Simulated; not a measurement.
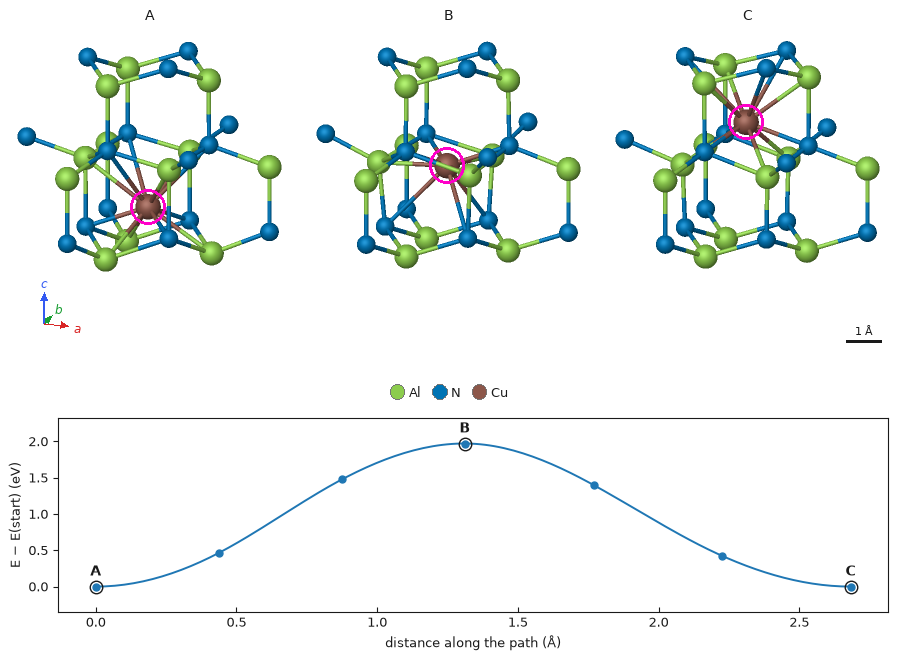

NEB run on a defect cell of composition Al₁₆CuN₁₆ (cell charge +1) (33 atoms in the cell). Images are numbered from 0 (start) to 6 (end). Frames A to C are images 0, 3, 6. The picture is a ball-and-stick view of the atoms within 4.3 Å of the middle of the path, seen slightly off an axis. The moving atom is ringed, with any periodic copies. Bonds to atoms that aren't drawn are left out.

Theory: DFT PBE, scalar-relativistic, plane waves, PAW. Run with plane-wave cutoff 420 eV; k-point mesh 2 × 2 × 2; Gaussian smearing 0.02 eV; 5 movable images; climbing image.

What happens along the path, and what is the barrier?

The barrier is about 1.97 eV in both directions, with image 3 at the top; the ends have the same energy. The Cu atom travels furthest, 2.51 Å from end to end, along +c, on a straight line. At the highest image its nearest neighbour (N) is 1.97 Å away, against 1.96 Å at the start, and the surrounding atoms stand up to 0.15 Å off the mean of their end positions. The band converged in 5 iterations, with a climbing image at the top.

Limits of the set-up: the periodic images lie only 6.3 Å apart, so the values are limited by the cell's size; the cell is charged, on a uniform background, and energies carry no finite-size correction.

Time and hardware: a run of the PBE path search behind this (33 atoms in its input) needed 5.5 min on 4 threads of Arm Neoverse N1, with a peak memory of 2.2 GiB. Launch command: `dft run input.yaml --threads 4 --pin off --max-ram 8192MiB --backend cpu --events-out ev --progress --plain --runs-dir out`. The host was shared, and the program was a development build.
